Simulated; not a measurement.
# Cs₃CdBr₅ (charge +6): field-gradient calculation (part 2 of 2)

The same run, continued: Cs₃CdBr₅ (18 atoms in the cell, total charge +6); DFT, PBE, plane waves, PAW, no spin polarisation; cutoff 420 eV, 4×4×4 k-mesh, Fermi–Dirac smearing of 0.02 eV. The structure derives from a Materials Project entry. Some settings of this run were made unusual or wrong on purpose.

Geometry of the input (Å; fractional positions):
```
-4.8291  4.8291  7.9856
4.8291  -4.8291  7.9856
4.8291  4.8291  -7.9856
Cs 0.1571  0.6571  0.8142
Cs 0.8429  0.3429  0.1858
Cs 0.6571  0.8429  0.5000
Cs 0.3429  0.1571  0.5000
Cs 0.7500  0.7500  0.0000
Cs 0.2500  0.2500  0.0000
Cd 0.2500  0.7500  0.5000
Cd 0.7500  0.2500  0.5000
Br 0.8015  0.3015  0.8018
Br 0.4996  0.9996  0.1982
Br 0.3015  0.4996  0.5000
Br 0.9996  0.8015  0.5000
Br 0.1985  0.6985  0.1982
Br 0.5004  0.0004  0.8018
Br 0.6985  0.5004  0.5000
Br 0.0004  0.1985  0.5000
Br 0.0000  0.0000  0.0000
Br 0.5000  0.5000  0.0000
```

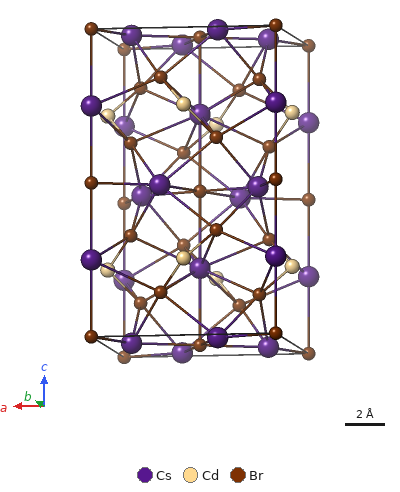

*The structure as given in the input (ball-and-stick view of the cell 2 times as large as that of the calculation, set on its symmetry axes, seen at an oblique angle).*

Output, continued:
```
--- PAW observables at the nuclei: V_zz in 10²¹ V/m², potentials from the cell's mean, atoms counted from 1 ---
  atom   1  Cs V_zz =    +1.548049   η = 0.8812   by run symmetry: allowed   C_q = -0.1284 MHz
            electrostatic potential = -9372.720958 V   contact ρ = 1900598.004578 e/Å³
  atom   2  Cs V_zz =    +1.548049   η = 0.8812   by run symmetry: allowed   C_q = -0.1284 MHz
            electrostatic potential = -9372.720958 V   contact ρ = 1900598.004578 e/Å³
  atom   3  Cs V_zz =    +1.548049   η = 0.8812   by run symmetry: allowed   C_q = -0.1284 MHz
            electrostatic potential = -9372.720958 V   contact ρ = 1900598.004578 e/Å³
  atom   4  Cs V_zz =    +1.548049   η = 0.8812   by run symmetry: allowed   C_q = -0.1284 MHz
            electrostatic potential = -9372.720958 V   contact ρ = 1900598.004578 e/Å³
  atom   5  Cs V_zz =    +0.047768   η = 0.0000   by run symmetry: allowed   C_q = -0.0040 MHz
            electrostatic potential = -9372.879217 V   contact ρ = 1900594.347306 e/Å³
  atom   6  Cs V_zz =    +0.047768   η = 0.0000   by run symmetry: allowed   C_q = -0.0040 MHz
            electrostatic potential = -9372.879217 V   contact ρ = 1900594.347306 e/Å³
  atom   7  Cd V_zz =    -1.474816   η = 0.0000   by run symmetry: allowed
            electrostatic potential = -7700.435165 V   contact ρ = 1035887.650374 e/Å³
  atom   8  Cd V_zz =    -1.474816   η = 0.0000   by run symmetry: allowed
            electrostatic potential = -7700.435165 V   contact ρ = 1035887.650374 e/Å³
  atom   9  Br V_zz =   +15.604917   η = 0.3504   by run symmetry: allowed   C_q = +97.3122 MHz
            electrostatic potential = -4904.451781 V   contact ρ = 293249.870162 e/Å³
  atom  10  Br V_zz =   +15.604917   η = 0.3504   by run symmetry: allowed   C_q = +97.3122 MHz
            electrostatic potential = -4904.451781 V   contact ρ = 293249.870162 e/Å³
  atom  11  Br V_zz =   +15.604917   η = 0.3504   by run symmetry: allowed   C_q = +97.3122 MHz
            electrostatic potential = -4904.451781 V   contact ρ = 293249.870162 e/Å³
  atom  12  Br V_zz =   +15.604917   η = 0.3504   by run symmetry: allowed   C_q = +97.3122 MHz
            electrostatic potential = -4904.451781 V   contact ρ = 293249.870162 e/Å³
  atom  13  Br V_zz =   +15.604917   η = 0.3504   by run symmetry: allowed   C_q = +97.3122 MHz
            electrostatic potential = -4904.451781 V   contact ρ = 293249.870162 e/Å³
  atom  14  Br V_zz =   +15.604917   η = 0.3504   by run symmetry: allowed   C_q = +97.3122 MHz
            electrostatic potential = -4904.451781 V   contact ρ = 293249.870162 e/Å³
  atom  15  Br V_zz =   +15.604917   η = 0.3504   by run symmetry: allowed   C_q = +97.3122 MHz
            electrostatic potential = -4904.451781 V   contact ρ = 293249.870162 e/Å³
  atom  16  Br V_zz =   +15.604917   η = 0.3504   by run symmetry: allowed   C_q = +97.3122 MHz
            electrostatic potential = -4904.451781 V   contact ρ = 293249.870162 e/Å³
  atom  17  Br V_zz =    +2.902563   η = 0.0000   by run symmetry: allowed   C_q = +18.1004 MHz
            electrostatic potential = -4904.404273 V   contact ρ = 293253.684884 e/Å³
  atom  18  Br V_zz =    +2.902563   η = 0.0000   by run symmetry: allowed   C_q = +18.1004 MHz
            electrostatic potential = -4904.404273 V   contact ρ = 293253.684884 e/Å³
--- Band table (eV; the first three rows and the last of 13) ---
  k-point 0: bands = ["-99.0367", "-99.0367", "-60.1177", "-60.1176", "-60.1098", "-60.1098", "-60.1098", "-60.1098", "-16.8543", "-16.8374", "-16.8211", "-16.8211", "-16.6287", "-16.6278", "-11.6828", "-11.6428", "-11.6039", "-11.5840", "-11.5840", "-11.5760", "-11.5569", "-11.5569", "-11.3576", "-11.3356", "-5.0864", "-5.0864", "-5.0753", "-5.0753", "-5.0470", "-5.0451", "-4.9818", "-4.9789", "-4.9424", "-4.9415", "-3.9560", "-3.9155", "-3.8281", "-3.8281", "-3.8228", "-3.7223", "-3.7126", "-3.7126", "-3.6899", "-3.6287", "-3.6147", "-3.6147", "-3.5060", "-3.5060", "-3.4980", "-3.4852", "-3.4852", "-3.4764", "-1.4341", "-1.4100", "-0.1975", "0.0446", "0.0594", "0.0594", "0.2135", "0.2135", "0.3918", "0.4649", "0.7226", "0.7226", "0.7923", "0.7923", "0.8451", "0.9014", "0.9198", "0.9425", "0.9425", "0.9443", "0.9669", "0.9799", "1.0466", "1.0466", "1.0492", "1.0492", "1.0811", "1.2367", "1.2597", "1.2597", "5.5673", "6.1862", "8.0144", "8.2447", "8.2447", "8.3844", "8.3844", "8.5434", "8.5909", "8.6720", "9.0259", "9.2468", "9.2598", "9.2598", "9.2754"]
  k-point 1: bands = ["-99.0367", "-99.0367", "-60.1177", "-60.1177", "-60.1098", "-60.1098", "-60.1098", "-60.1098", "-16.8500", "-16.8415", "-16.8215", "-16.8208", "-16.6285", "-16.6280", "-11.6789", "-11.6607", "-11.6002", "-11.5826", "-11.5805", "-11.5662", "-11.5616", "-11.5592", "-11.3508", "-11.3394", "-5.0856", "-5.0776", "-5.0755", "-5.0746", "-5.0418", "-5.0417", "-4.9807", "-4.9796", "-4.9435", "-4.9434", "-3.9704", "-3.9262", "-3.8071", "-3.8032", "-3.7497", "-3.7423", "-3.7280", "-3.7273", "-3.7117", "-3.6732", "-3.6503", "-3.6069", "-3.5015", "-3.5002", "-3.4970", "-3.4922", "-3.4828", "-3.4771", "-1.4339", "-1.4319", "-0.0927", "0.0305", "0.0742", "0.0898", "0.1803", "0.2458", "0.5097", "0.5752", "0.6661", "0.7548", "0.7599", "0.7740", "0.7884", "0.7900", "0.8921", "0.9106", "0.9119", "0.9605", "0.9681", "1.0401", "1.0557", "1.0652", "1.0706", "1.0813", "1.1042", "1.1470", "1.1817", "1.2299", "5.7996", "6.1275", "7.9080", "8.0802", "8.2193", "8.3199", "8.3542", "8.6482", "8.7212", "8.7461", "8.7679", "9.0273", "9.2344", "9.2540", "9.3636"]
  k-point 2: bands = ["-99.0367", "-99.0367", "-60.1177", "-60.1176", "-60.1099", "-60.1098", "-60.1098", "-60.1098", "-16.8450", "-16.8449", "-16.8220", "-16.8219", "-16.6283", "-16.6282", "-11.6750", "-11.6740", "-11.5913", "-11.5812", "-11.5807", "-11.5789", "-11.5614", "-11.5499", "-11.3440", "-11.3432", "-5.0847", "-5.0767", "-5.0740", "-5.0642", "-5.0403", "-5.0366", "-4.9801", "-4.9799", "-4.9453", "-4.9448", "-3.9841", "-3.9436", "-3.7883", "-3.7810", "-3.7718", "-3.7582", "-3.7555", "-3.7107", "-3.7026", "-3.6993", "-3.6238", "-3.6133", "-3.5089", "-3.5025", "-3.4973", "-3.4816", "-3.4803", "-3.4783", "-1.4719", "-1.4385", "0.0350", "0.0397", "0.1170", "0.1613", "0.1895", "0.2439", "0.4631", "0.6448", "0.6789", "0.7498", "0.7501", "0.7582", "0.7748", "0.8248", "0.8498", "0.8504", "0.8726", "0.9001", "0.9043", "0.9808", "1.0423", "1.0634", "1.1198", "1.1433", "1.1456", "1.1556", "1.1669", "1.1818", "5.9998", "6.0619", "7.7983", "8.0985", "8.2522", "8.4568", "8.4938", "8.4982", "8.5171", "8.5177", "8.8474", "8.9148", "9.0960", "9.1081", "9.1688"]
  k-point 12: bands = ["-99.0367", "-99.0367", "-60.1177", "-60.1176", "-60.1098", "-60.1098", "-60.1098", "-60.1098", "-16.8540", "-16.8374", "-16.8211", "-16.8211", "-16.6287", "-16.6280", "-11.6927", "-11.6577", "-11.5908", "-11.5908", "-11.5886", "-11.5686", "-11.5498", "-11.5498", "-11.3557", "-11.3351", "-5.0787", "-5.0787", "-5.0644", "-5.0644", "-5.0347", "-5.0254", "-4.9797", "-4.9762", "-4.9429", "-4.9412", "-3.9964", "-3.9111", "-3.8354", "-3.8354", "-3.8163", "-3.7516", "-3.7516", "-3.7396", "-3.6789", "-3.6291", "-3.6221", "-3.6221", "-3.5287", "-3.4982", "-3.4982", "-3.4888", "-3.4888", "-3.4680", "-1.5315", "-1.4446", "0.0658", "0.2464", "0.2686", "0.2686", "0.2861", "0.2861", "0.5083", "0.5083", "0.5659", "0.6565", "0.7119", "0.7777", "0.7777", "0.8206", "0.8415", "0.8547", "0.8676", "0.9074", "0.9328", "0.9656", "0.9656", "1.0233", "1.0233", "1.1377", "1.1377", "1.1557", "1.1557", "1.1920", "6.0204", "6.1645", "7.6785", "8.1653", "8.1653", "8.2414", "8.5043", "8.5253", "8.7066", "8.7532", "8.7532", "8.9598", "8.9598", "8.9856", "9.2506"]
--- Löwdin populations: 18 sites ---
  site symbol       q [e]
     0     Cs      8.2000
     1     Cs      8.2000
     2     Cs      8.2000
     3     Cs      8.2000
     4     Cs      8.2039
     5     Cs      8.2039
     6     Cd     18.6395
     7     Cd     18.6395
     8     Br      7.1399
     9     Br      7.1399
    10     Br      7.1399
    11     Br      7.1399
    12     Br      7.1399
    13     Br      7.1399
    14     Br      7.1399
    15     Br      7.1399
    16     Br      6.9690
    17     Br      6.9690
  spilling = 0.002885 (of n_electrons = 158.000000)
```

File populations.tsv:
```
# site	symbol	l	j	q
# orbitals = lowdin
# n_electrons = 158.000000
# spilling = 0.002885
0	Cs	0_5S	-	1.982323
0	Cs	0_6S	-	0.258784
0	Cs	1_5P	-	5.958905
1	Cs	0_5S	-	1.982323
1	Cs	0_6S	-	0.258784
1	Cs	1_5P	-	5.958905
2	Cs	0_5S	-	1.982323
2	Cs	0_6S	-	0.258784
2	Cs	1_5P	-	5.958905
3	Cs	0_5S	-	1.982323
3	Cs	0_6S	-	0.258784
3	Cs	1_5P	-	5.958905
4	Cs	0_5S	-	1.993810
4	Cs	0_6S	-	0.231512
4	Cs	1_5P	-	5.978561
5	Cs	0_5S	-	1.993810
5	Cs	0_6S	-	0.231512
5	Cs	1_5P	-	5.978561
6	Cd	0_4S	-	1.996233
6	Cd	0_5S	-	0.690750
6	Cd	1_4P	-	5.999003
6	Cd	2_4D	-	9.953548
7	Cd	0_4S	-	1.996233
7	Cd	0_5S	-	0.690750
7	Cd	1_4P	-	5.999003
7	Cd	2_4D	-	9.953548
8	Br	0_4S	-	1.920765
8	Br	1_4P	-	5.219141
9	Br	0_4S	-	1.920765
9	Br	1_4P	-	5.219141
10	Br	0_4S	-	1.920765
10	Br	1_4P	-	5.219141
11	Br	0_4S	-	1.920765
11	Br	1_4P	-	5.219141
12	Br	0_4S	-	1.920765
12	Br	1_4P	-	5.219141
13	Br	0_4S	-	1.920765
13	Br	1_4P	-	5.219141
14	Br	0_4S	-	1.920765
14	Br	1_4P	-	5.219141
15	Br	0_4S	-	1.920765
15	Br	1_4P	-	5.219141
16	Br	0_4S	-	1.922866
16	Br	1_4P	-	5.046117
17	Br	0_4S	-	1.922866
17	Br	1_4P	-	5.046117
```

Time and hardware: the run behind this (18 atoms in its input) took 3.1 min on 2 threads of Arm Neoverse N1, with a peak memory of 1.7 GiB. The command was `dft run input.yaml --threads 2 --pin off --max-ram 5120MiB --backend cpu --events-out ev --progress --plain --runs-dir out`. The host was shared, and the program was a development build.
